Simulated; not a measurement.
In16P15 (cell charge +1, with a compensating background) (cell with a defect)

```yaml
crystal:
  lattice:
    - [-5.95979, 5.95979, 5.95979]
    - [5.95979, -5.95979, 5.95979]
    - [5.95979, 5.95979, -5.95979]
  atoms:
    - { symbol: In, position: [0.49334, 0.50000, 0.00000] }
    - { symbol: In, position: [0.49943, 0.74943, 0.74888] }
    - { symbol: In, position: [0.50112, 0.00055, 0.50055] }
    - { symbol: In, position: [0.74945, 0.25057, 0.00000] }
    - { symbol: In, position: [0.49943, 0.24888, 0.24943] }
    - { symbol: In, position: [0.74945, 0.50000, 0.75057] }
    - { symbol: In, position: [0.75055, 0.75112, 0.50055] }
    - { symbol: In, position: [0.00057, 0.99945, 0.00000] }
    - { symbol: In, position: [0.75055, 0.00055, 0.25112] }
    - { symbol: In, position: [0.00666, 0.25666, 0.75666] }
    - { symbol: In, position: [0.00057, 0.50000, 0.49945] }
    - { symbol: In, position: [0.25000, 0.74334, 0.00000] }
    - { symbol: In, position: [0.99888, 0.74943, 0.24943] }
    - { symbol: In, position: [0.25000, 0.99945, 0.75057] }
    - { symbol: In, position: [0.25000, 0.25057, 0.49945] }
    - { symbol: In, position: [0.25000, 0.50000, 0.24334] }
    - { symbol: P, position: [0.25000, 0.74747, 0.75067] }
    - { symbol: P, position: [0.25000, 0.00000, 0.50000] }
    - { symbol: P, position: [0.49747, 0.25067, 0.00000] }
    - { symbol: P, position: [0.25000, 0.25067, 0.24747] }
    - { symbol: P, position: [0.49747, 0.50000, 0.75067] }
    - { symbol: P, position: [0.49933, 0.74933, 0.49680] }
    - { symbol: P, position: [0.75000, 0.00000, 0.00000] }
    - { symbol: P, position: [0.49933, 0.99680, 0.24933] }
    - { symbol: P, position: [0.75320, 0.25253, 0.75253] }
    - { symbol: P, position: [0.75000, 0.50000, 0.50000] }
    - { symbol: P, position: [0.00067, 0.74747, 0.00000] }
    - { symbol: P, position: [0.74680, 0.74933, 0.24933] }
    - { symbol: P, position: [0.00253, 0.00320, 0.75253] }
    - { symbol: P, position: [0.00253, 0.25253, 0.50320] }
    - { symbol: P, position: [0.00067, 0.50000, 0.24747] }
```

Computed with an electronic-structure code, DFT PBE, scalar-relativistic, plane waves, PAW.

The density is the valence pseudo-density of a PAW calculation; it isn't the true density close to the nuclei.

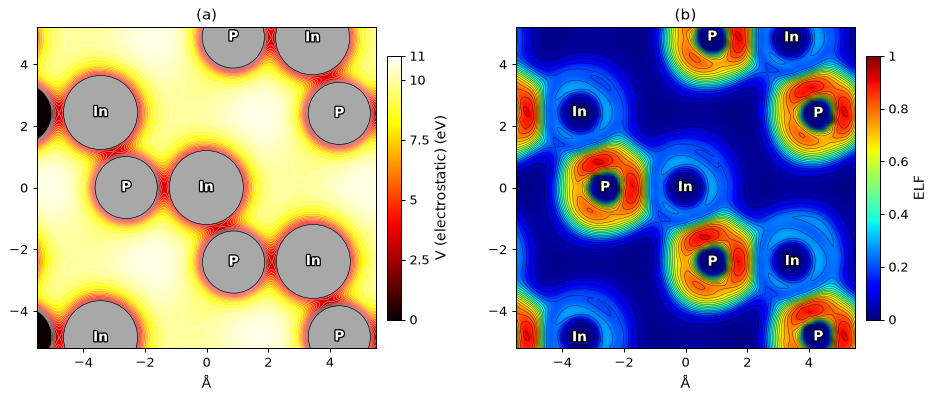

Figure 1. (a) electrostatic potential energy of an electron; (b) electron localisation function on the (010) plane of the calculation cell. Grey discs cover the atomic cores in the potential map.

> Interpret the plot.

The plane passes through In and P nuclei. In–P (2.57 Å): the ELF peaks at about 0.90 in the valence shell of P, 0.9 Å from its nucleus, and is about 0.55 at the midpoint. Outside the cores the potential energy rises away from the atoms and is highest about 2.6 Å from the nearest atoms; its zero is arbitrary.

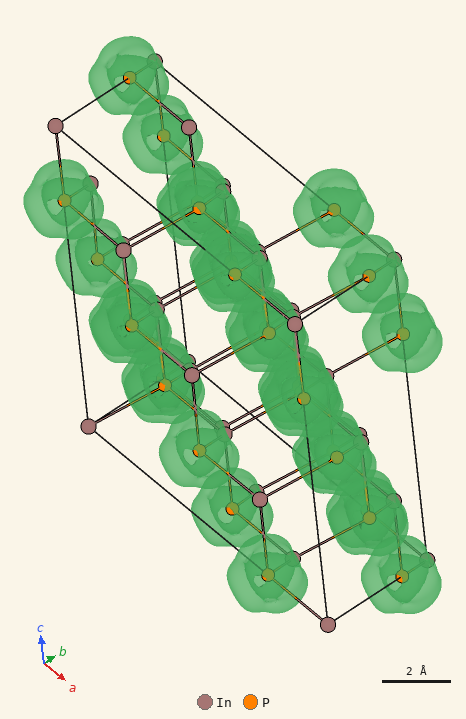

Figure 2. Isosurface of the electron localisation function at 0.75 (green), seen slightly off an axis. Only the valence region is drawn (cores and ρ < 0.01 e/Å³ removed). Sticks mark near contacts.

> Describe the localisation domains.

At this value the surface marks out 15 regions wrapped around P (the valence shell of each), counted in one cell of 31 atoms. Regions shared between cells count once.

> Does the calculation make it a metal, or give it a gap?

It is gapped, with a Kohn–Sham gap of 0.98 eV at the computed k-points (the band edges may lie off the mesh, which would make the gap smaller).

A run of the PBE relaxation behind this (31 atoms in its input) needed 66 s on 4 threads of Arm Neoverse V1, with a peak memory of 1.7 GiB. The command was `dft run input.yaml --threads 4 --pin off --max-ram 6144MiB --backend cpu --events-out ev --progress --plain --runs-dir out`. The host was shared, so the time is rough. The program was a development build.
